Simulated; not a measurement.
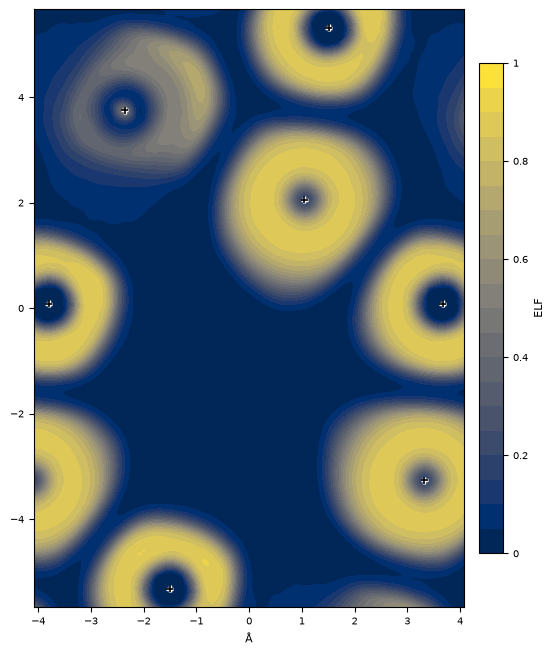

The ELF on a plane through atoms (crosses mark nuclei in the plane).

Method: DFT PBE, scalar-relativistic, plane waves, PAW.

Candidates:
A. CsPbI$_{3}$, a = 6.39 Å, b = 6.39 Å, c = 6.39 Å, α = 90.00°, β = 90.00°, γ = 90.00°. Space group Pm-3m; a structure from a database of computed crystals, not necessarily the ambient phase.
B. Ba$_{4}$Bi$_{3}$Cl$_{4}$O$_{8}$ (cell charge −3, with a compensating background) (cell with a defect), a = 7.47 Å, b = 8.16 Å, c = 8.16 Å, α = 90.00°, β = 105.85°, γ = 105.85°. 
C. Sc, a = 5.12 Å, b = 5.12 Å, c = 3.23 Å, α = 90.00°, β = 90.00°, γ = 119.99°. Space group P6/mmm; a structure from a database of computed crystals, not necessarily the ambient phase; computed without spin polarisation.

Which candidate gave the map?

Candidate B: Ba$_{4}$Bi$_{3}$Cl$_{4}$O$_{8}$ on the (011̄) plane of the calculation cell, which holds Ba, Bi and Cl. Ba–Cl (3.29 Å): the ELF is about 0.10 at the midpoint; a closed-shell, largely ionic contact.

Wall times: PBE single point (5 atoms), 47 s on 2 threads of Arm Neoverse V1; PBE cell relaxation (3 atoms), 1.8 min on one thread of Intel Xeon 6975P-C (Granite Rapids); PBE relaxation (19 atoms), 6 min on 4 threads of Arm Neoverse V1. Each time covers all that its run computed. The hosts were shared, and the program was a development build.
